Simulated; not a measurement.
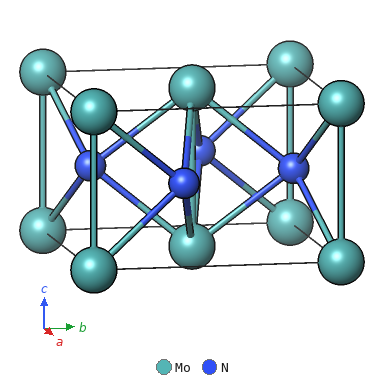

System: MoN₂, space group P4/mbm (No. 127). The picture shows the cell.

The given structure:
```
CELL_PARAMETERS angstrom
4.33306 0.00000 0.00000
0.00000 4.33306 0.00000
0.00000 0.00000 2.75189
ATOMIC_POSITIONS crystal
Mo 0.50000 0.50000 0.00000
Mo 0.00000 0.00000 0.00000
N 0.88790 0.38790 0.50000
N 0.11210 0.61210 0.50000
N 0.38790 0.11210 0.50000
N 0.61210 0.88790 0.50000
```

Computed with an electronic-structure code: one atom of a crystal moved along a line, all else fixed, by plane-wave density functional theory with PAW datasets, free energies less that of the undisturbed cell; scalar-relativistic. Level: PBE, no spin polarisation.

```json
{"setting": "wave cutoff", "value": "420 eV"}
{"setting": "k mesh", "value": "12×12×18"}
{"setting": "occupations", "value": "Gaussian"}
{"setting": "smearing width", "value": "0.15 eV"}
{"setting": "k shift", "value": "(0, 0, 0) (mesh steps)"}
{"setting": "start", "value": "relaxed"}
{"setting": "moved atom", "value": "3"}
{"setting": "direction", "value": "(0, 1, 0) (Cartesian unit vector)"}
```

What does the calculation give for the energy change and force along the direction (sum over moved atoms) against displacement? The displacement takes the values −0.1000, −0.0333, 0.0000, 0.0667 Å.

The energy rises on both sides of the starting structure, which is therefore the lowest of these points. The energy change is 0.1266 eV/cell at displacement −0.1000 Å and 0.0604 eV/cell at 0.0667 Å; the lowest computed point is at displacement 0.0000 Å (0.0000 eV/cell), and no other minimum shows among the points. The force along the direction (sum over moved atoms) falls from 2.47 eV/Å at displacement −0.1000 Å to −1.84 eV/Å at 0.0667 Å, and changes sign near 0.000 Å.

```json
{"displacement (Å)": "-0.1000", "energy change (eV/cell)": "0.1266", "force along the direction (sum over moved atoms) (eV/Å)": "2.47"}
{"displacement (Å)": "-0.0333", "energy change (eV/cell)": "0.0146", "force along the direction (sum over moved atoms) (eV/Å)": "0.86"}
{"displacement (Å)": "0.0000", "energy change (eV/cell)": "0.0000", "force along the direction (sum over moved atoms) (eV/Å)": "0.00"}
{"displacement (Å)": "0.0667", "energy change (eV/cell)": "0.0604", "force along the direction (sum over moved atoms) (eV/Å)": "-1.84"}
```

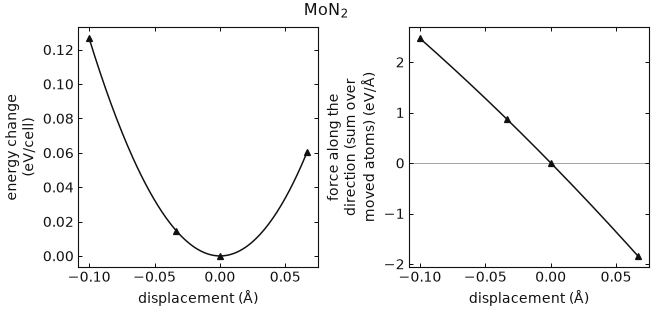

Timing: 4 of the runs behind this (PBE single point; inputs of 6 atoms) needed 15 to 65 s of wall time each, on one thread of Intel Xeon 6975P-C (Granite Rapids). Launch command: `dft run input.yaml --threads 1 --pin off --max-ram 2560MiB --backend cpu --events-out ev --progress --plain --runs-dir out`. The hosts were shared, so the times are rough. The program was a development build.
